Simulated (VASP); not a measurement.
**Band-structure calculation, with input and output: MoS2 (part 2 of 2)**

Continued. System: MoS2 (Pm, 3 atoms in the cell). Method: DFT, PBE, plane waves, PAW (VASP 6.6.1); cutoff 520 eV, 12×12×4 k-mesh, Fermi–Dirac smearing of 0.02 eV. The structure derives from a Materials Project entry. The geometry comes from this level: r2scan-rvv10 (a point of a series of strains). It belongs to a series of runs on one base structure; here: shear_xy strain +1.9%.

Geometry of the input (Å; fractional positions):
```
3.1710  0.0304  0.0000
-1.5591  2.7309  0.0000
0.0000  0.0000  6.8100
Mo -0.0011  0.0001  0.0000
S  0.3339  0.6666  0.2285
S  0.3339  0.6666  0.7715
```

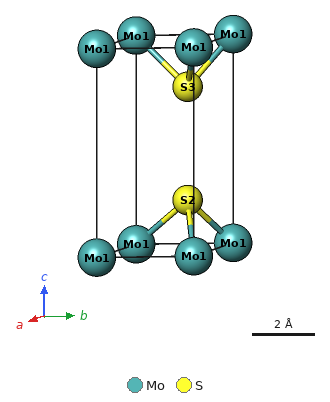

The input geometry (ball-and-stick view of the cell of the calculation, seen slightly off an axis; atoms are numbered from 1 in the order of the input).

### Parts of OUTCAR, continued
```
  -0.33333333  0.08333333  0.50000000       0.003
  -0.25000000  0.08333333  0.50000000       0.003
  -0.16666667  0.08333333  0.50000000       0.003
  -0.08333333  0.08333333  0.50000000       0.003
   0.00000000  0.16666667  0.50000000       0.003
   0.08333333  0.16666667  0.50000000       0.003
   0.16666667  0.16666667  0.50000000       0.003
   0.25000000  0.16666667  0.50000000       0.003
   0.33333333  0.16666667  0.50000000       0.003
   0.41666667  0.16666667  0.50000000       0.003
   0.50000000  0.16666667  0.50000000       0.003
  -0.41666667  0.16666667  0.50000000       0.003
  -0.33333333  0.16666667  0.50000000       0.003
  -0.25000000  0.16666667  0.50000000       0.003
  -0.16666667  0.16666667  0.50000000       0.003
  -0.08333333  0.16666667  0.50000000       0.003
   0.00000000  0.25000000  0.50000000       0.003
   0.08333333  0.25000000  0.50000000       0.003
   0.16666667  0.25000000  0.50000000       0.003
   0.25000000  0.25000000  0.50000000       0.003
   0.33333333  0.25000000  0.50000000       0.003
   0.41666667  0.25000000  0.50000000       0.003
   0.50000000  0.25000000  0.50000000       0.003
  -0.41666667  0.25000000  0.50000000       0.003
  -0.33333333  0.25000000  0.50000000       0.003
  -0.25000000  0.25000000  0.50000000       0.003
  -0.16666667  0.25000000  0.50000000       0.003
  -0.08333333  0.25000000  0.50000000       0.003
   0.00000000  0.33333333  0.50000000       0.003
   0.08333333  0.33333333  0.50000000       0.003
   0.16666667  0.33333333  0.50000000       0.003
   0.25000000  0.33333333  0.50000000       0.003
   0.33333333  0.33333333  0.50000000       0.003
   0.41666667  0.33333333  0.50000000       0.003
   0.50000000  0.33333333  0.50000000       0.003
  -0.41666667  0.33333333  0.50000000       0.003
  -0.33333333  0.33333333  0.50000000       0.003
  -0.25000000  0.33333333  0.50000000       0.003
  -0.16666667  0.33333333  0.50000000       0.003
  -0.08333333  0.33333333  0.50000000       0.003
   0.00000000  0.41666667  0.50000000       0.003
   0.08333333  0.41666667  0.50000000       0.003
   0.16666667  0.41666667  0.50000000       0.003
   0.25000000  0.41666667  0.50000000       0.003
   0.33333333  0.41666667  0.50000000       0.003
   0.41666667  0.41666667  0.50000000       0.003
   0.50000000  0.41666667  0.50000000       0.003
  -0.41666667  0.41666667  0.50000000       0.003
  -0.33333333  0.41666667  0.50000000       0.003
  -0.25000000  0.41666667  0.50000000       0.003
  -0.16666667  0.41666667  0.50000000       0.003
  -0.08333333  0.41666667  0.50000000       0.003
   0.00000000  0.50000000  0.50000000       0.002
   0.08333333  0.50000000  0.50000000       0.003
   0.16666667  0.50000000  0.50000000       0.003
   0.25000000  0.50000000  0.50000000       0.003
   0.33333333  0.50000000  0.50000000       0.003
   0.41666667  0.50000000  0.50000000       0.003
   0.50000000  0.50000000  0.50000000       0.002

 E-fermi :   6.4682

 k-point     1 :       0.0000    0.0000    0.0000
  band No.  band energies     occupation
      1     -55.2357      2.00000
      2     -29.3880      2.00000
      3     -29.1844      2.00000
      4     -29.1530      2.00000
      5      -8.5674      2.00000
      6      -7.1371      2.00000
      7      -0.2912      2.00000
      8       2.8688      2.00000
      9       3.0766      2.00000
     10       4.0401      2.00000
     11       4.1600      2.00000
     12       4.4715      2.00000
     13       5.2572      2.00000
     14       8.3745      0.00000
     15       8.4850      0.00000
     16       8.5490      0.00000
     17       8.7192      0.00000
     18      11.7026      0.00000
     19      13.3907      0.00000
     20      14.8720      0.00000

 k-point     2 :       0.0833    0.0000    0.0000
  band No.  band energies     occupation
      1     -55.2332      2.00000
      2     -29.3830      2.00000
      3     -29.2094      2.00000
      4     -29.1595      2.00000
      5      -8.4652      2.00000
      6      -7.0983      2.00000
      7      -0.1748      2.00000
      8       2.6568      2.00000
      9       3.1734      2.00000
     10       3.5263      2.00000
     11       3.9988      2.00000
     12       4.8090      2.00000
     13       5.2371      2.00000
     14       8.2252      0.00000
     15       8.2960      0.00000
     16       8.5965      0.00000
     17       8.6573      0.00000
     18      12.1749      0.00000
     19      13.5483      0.00000
     20      15.3338      0.00000

 k-point     3 :       0.1667    0.0000    0.0000
  band No.  band energies     occupation
      1     -55.2264      2.00000
      2     -29.3692      2.00000
      3     -29.2789      2.00000
      4     -29.1754      2.00000
      5      -8.1745      2.00000
      6      -6.9883      2.00000
      7       0.1247      2.00000
      8       2.1391      2.00000
      9       2.8085      2.00000
     10       3.4675      2.00000
     11       3.6263      2.00000
     12       4.8947      2.00000
     13       5.0905      2.00000
     14       7.6907      0.00000
     15       8.3232      0.00000
     16       8.3674      0.00000
     17       9.0710      0.00000
     18      12.9938      0.00000
     19      14.1104      0.00000
     20      15.4362      0.00000

 k-point     4 :       0.2500   -0.0000    0.0000
  band No.  band energies     occupation
      1     -55.2170      2.00000
      2     -29.3733      2.00000
      3     -29.3503      2.00000
      4     -29.1964      2.00000
      5      -7.7437      2.00000
      6      -6.8277      2.00000
      7       0.3920      2.00000
      8       1.6386      2.00000
      9       2.1004      2.00000
     10       3.2073      2.00000
     11       3.8861      2.00000
     12       4.6151      2.00000
     13       4.7347      2.00000
     14       7.5183      0.00000
     15       8.0470      0.00000
     16       8.8109      0.00000
     17       9.5102      0.00000
     18      13.2294      0.00000
     19      14.3750      0.00000
     20      15.0670      0.00000

 k-point     5 :       0.3333    0.0000    0.0000
  band No.  band energies     occupation
      1     -55.2076      2.00000
      2     -29.4664      2.00000
      3     -29.3314      2.00000
      4     -29.2171      2.00000
      5      -7.2596      2.00000
      6      -6.6522      2.00000
      7       0.2420      2.00000
      8       1.4668      2.00000
      9       1.4756      2.00000
     10       2.8537      2.00000
     11       4.2806      2.00000
     12       4.3080      2.00000
     13       4.4928      2.00000
     14       7.7349      0.00000
     15       7.8877      0.00000
     16       9.3538      0.00000
     17       9.8403      0.00000
     18      12.9462      0.00000
     19      13.3713      0.00000
     20      14.3132      0.00000

 [... the levels of 216 k-points are left out ...]

 k-point   222 :       0.5000    0.5000    0.5000
  band No.  band energies     occupation
      1     -55.1941      2.00000
      2     -29.5534      2.00000
      3     -29.3066      2.00000
      4     -29.2784      2.00000
      5      -6.5539      2.00000
      6      -6.4447      2.00000
      7      -0.1484      2.00000
      8       0.6924      2.00000
      9       1.6504      2.00000
     10       2.2931      2.00000
     11       3.4360      2.00000
     12       4.5563      2.00000
     13       5.1816      2.00000
     14       7.9080      0.00000
     15       8.5017      0.00000
     16       9.2360      0.00000
     17       9.8675      0.00000
     18      12.5073      0.00000
     19      13.1580      0.00000
     20      14.2234      0.00000

  Total        0.6261341      0.6454670      0.9749913     -0.5322605      0.0000000      0.0000000
  in kB       16.9183542     17.4407364     26.3445939    -14.3818567      0.0000000      0.0000000
  external PRESSURE =      20.2345615 kB  Pullay stress =       0.0000000 kB

 POSITION                                       TOTAL-FORCE (eV/Angst)
 -----------------------------------------------------------------------------------
      3.16724      0.03056      0.00000        -0.012858      0.000019      0.000000
      0.01943      1.83069      1.55624         0.006429     -0.000010      0.123340
      0.01943      1.83069      5.25377         0.006429     -0.000010     -0.123340
 -----------------------------------------------------------------------------------
    total drift:                               -0.000049     -0.000085      0.000000

  FREE ENERGIE OF THE ION-ELECTRON SYSTEM (eV)
  ---------------------------------------------------
  free  energy   TOTEN  =       -21.8237111398 eV

  energy  without entropy=      -21.8237111398  energy(sigma->0) =      -21.82371114
```

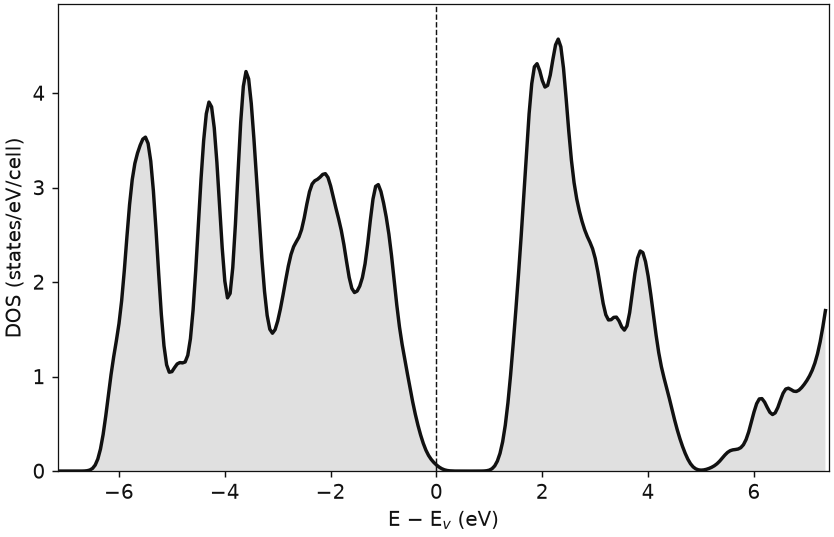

Density of states (the curve is built from the levels of the k mesh with Gaussians 0.3 eV wide, which also blur the band edges), with energies from the valence-band top. There is a gap of 1.28 eV on the k-point mesh. Small ripples come from the finite k-point mesh.

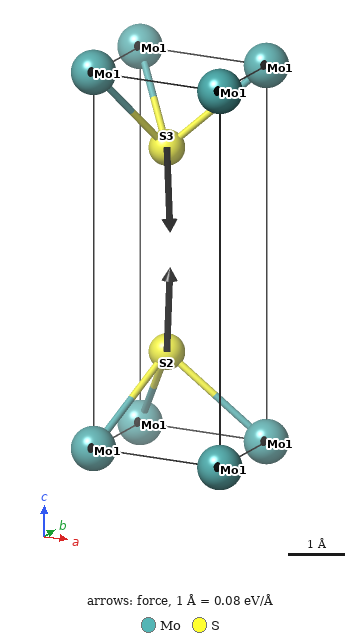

Forces on the atoms as black arrows (ball-and-stick view of the cell of the calculation, seen slightly off an axis; atoms are numbered from 1 in the order of the input). The largest act on S2, S3 (0.12 eV/Å). The geometry is not a stationary point of this energy.

The command was `mpirun -np 1 vasp_std`.
